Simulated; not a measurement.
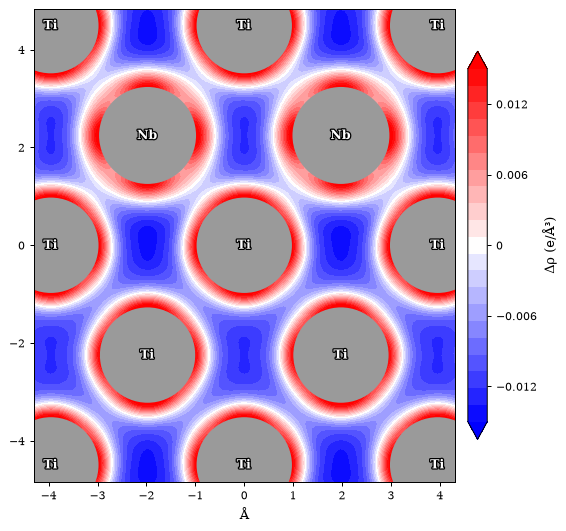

Ti3Nb: difference of two self-consistent densities at the same geometry, ρ(LDA) − ρ(r2SCAN), on the (100) plane of the conventional cell. Grey discs cover the cores, where the PAW densities can't be compared. Cores are masked to 1.0 Å (Ti) and 1.0 Å (Nb).

Space group I4/mmm. The cell comes from a database of computed structures, not from a measurement.

Both runs: unnamed code, scalar-relativistic, plane waves and PAW, cutoffs of 420 and 500 eV, same k-points and PAW files (made with PBE).

> How does the change of level move the electrons?

Against r2SCAN, and outside the masked cores, the largest gain lies at the edge of the masked core of Ti, and the largest loss, 0.014 e/Å³, lies 2.0 Å from a titanium nucleus and 2.1 Å from a niobium one.
Bader charges are Ti +0.54 and Nb −1.62 e with r2SCAN and Ti +0.36 and Nb −1.07 e with LDA. Among metals such charges hang on how the charge between the atoms is shared out.
At this volume the pressure is −1 GPa with r2SCAN and −9 GPa with LDA.

Of two timed runs behind this (inputs of 4 atoms), the shorter took 52 s of wall time and the longer 1.7 min, on one thread of Arm Neoverse N1. Launch command: `dft run input.yaml --threads 1 --pin off --max-ram 2560MiB --backend cpu --events-out ev --progress --plain --runs-dir out`. The hosts were shared, and the program was a development build.
